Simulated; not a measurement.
System LiBr (space group P6_3mc, No. 186); source of the atomic positions: the end point of a relaxation with DFT PBE, scalar-relativistic, plane waves, PAW.

```
CELL_PARAMETERS angstrom
4.18915 0.00000 0.00000
-2.09458 3.62791 0.00000
0.00000 0.00000 6.75041
ATOMIC_POSITIONS crystal
Li 0.66667 0.33333 0.87706
Li 0.33333 0.66667 0.37706
Br 0.66667 0.33333 0.49794
Br 0.33333 0.66667 0.99794
```

Describe the stacking along c, with columns A (0, 0), B (1/3, 2/3), C (2/3, 1/3) of the hexagonal mesh.

Br(B) – Li(B) – Br(C) – Li(C) (four layers in 6.75 Å).

Br layers alone: BC, the hexagonal close-packed type.

Li: two tetrahedral sites in each hexagonal cell.

Polytype symbol 2H, the symbol of a tetrahedral polytype (number of double layers in the repeat and lattice).

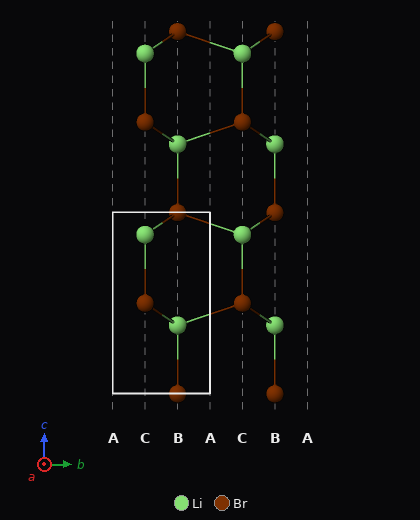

The picture looks along a close-packed row of the hexagonal mesh; c points upwards. The dashed lines mark the three columns A (0, 0), B (1/3, 2/3) and C (2/3, 1/3). The sequence starts with the first layer at or above the cell's origin.

Run time: the PBE cell relaxation behind this (4 atoms in its input) needed 13 s of wall time on one thread of AMD EPYC 7R43 (Zen 3). Launch command: `dft run input.yaml --threads 1 --pin off --max-ram 2048MiB --backend cpu --events-out ev --progress --plain --runs-dir out`. The host was shared with other jobs. The program was a development build.
